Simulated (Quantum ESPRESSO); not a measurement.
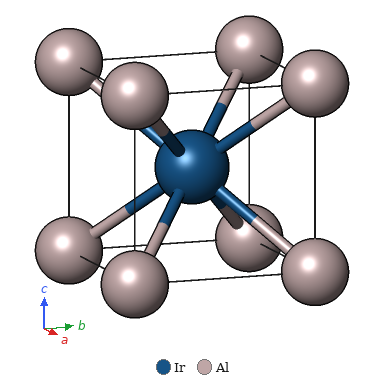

System: AlIr, space group Pm-3m (No. 221). The picture shows the conventional cell.

Structure:
```xyz
2
Lattice="2.9946 0.0000 0.0000 0.0000 2.9946 0.0000 0.0000 0.0000 2.9946" Properties=species:S:1:pos:R:3 pbc="T T T"
Ir    1.4973    1.4973    1.4973
Al    0.0000    0.0000    0.0000
```

Computed with Quantum ESPRESSO 7.5: plane-wave DFT, no spin polarisation; energies at scaled volumes of the given cell, shape and fractions fixed, counted from the fit's minimum, third-order Birch-Murnaghan fit. Level: LDA.

```json
{"setting": "k mesh", "value": "9×9×9"}
{"setting": "occupations", "value": "Fermi–Dirac"}
{"setting": "smearing width", "value": "0.05 eV"}
{"setting": "potentials", "value": "GBRV 1.5 LDA"}
{"setting": "wave cutoff", "value": "612.3 eV"}
{"setting": "density cutoff", "value": "4898 eV"}
```

What does the calculation give for the energy and pressure against volume? The volume takes the values 12.62, 12.89, 13.16, 13.43, 13.70, 13.96, 14.23 Å³/atom.

A third-order Birch–Murnaghan fit gives V0 = 13.11 Å³/atom, B0 = 259 GPa and B′ = 4.6. The energy is 15.50 meV/atom at volume 12.62 Å³/atom and 67.00 meV/atom at 14.23 Å³/atom; the lowest computed point is at volume 13.16 Å³/atom (0.16 meV/atom), and no other minimum shows. The pressure falls from 10.49 GPa at volume 12.62 Å³/atom to −17.73 GPa at 14.23 Å³/atom, and changes sign near 13.10 Å³/atom.

```json
{"volume (Å³/atom)": "12.62", "energy (meV/atom)": "15.50", "pressure (GPa)": "10.49"}
{"volume (Å³/atom)": "12.89", "energy (meV/atom)": "2.96", "pressure (GPa)": "4.34"}
{"volume (Å³/atom)": "13.16", "energy (meV/atom)": "0.16", "pressure (GPa)": "-1.14"}
{"volume (Å³/atom)": "13.43", "energy (meV/atom)": "6.09", "pressure (GPa)": "-6.03"}
{"volume (Å³/atom)": "13.70", "energy (meV/atom)": "19.72", "pressure (GPa)": "-10.39"}
{"volume (Å³/atom)": "13.96", "energy (meV/atom)": "40.30", "pressure (GPa)": "-14.27"}
{"volume (Å³/atom)": "14.23", "energy (meV/atom)": "67.00", "pressure (GPa)": "-17.73"}
```

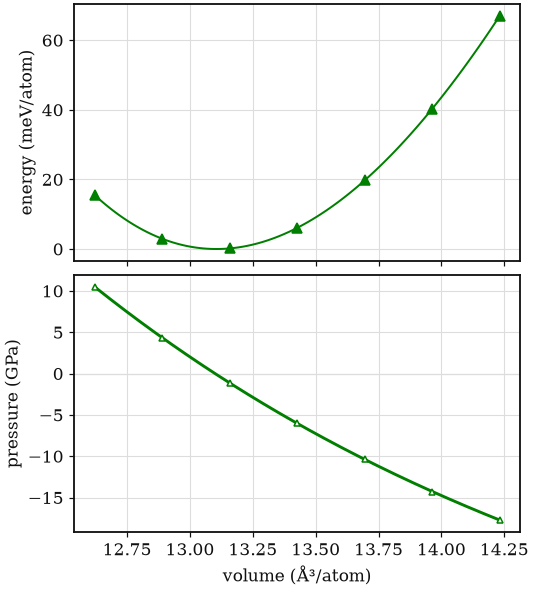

Time and hardware: the LDA equation of state behind this (2 atoms in its input) needed 29 s (wall time) on 2 MPI ranks of Intel Xeon 6975P-C (Granite Rapids). Command: `OMP_NUM_THREADS=1 mpirun -n 2 pw.x -nk 2 -in pw.in > pw.out`. The host was shared with other jobs.
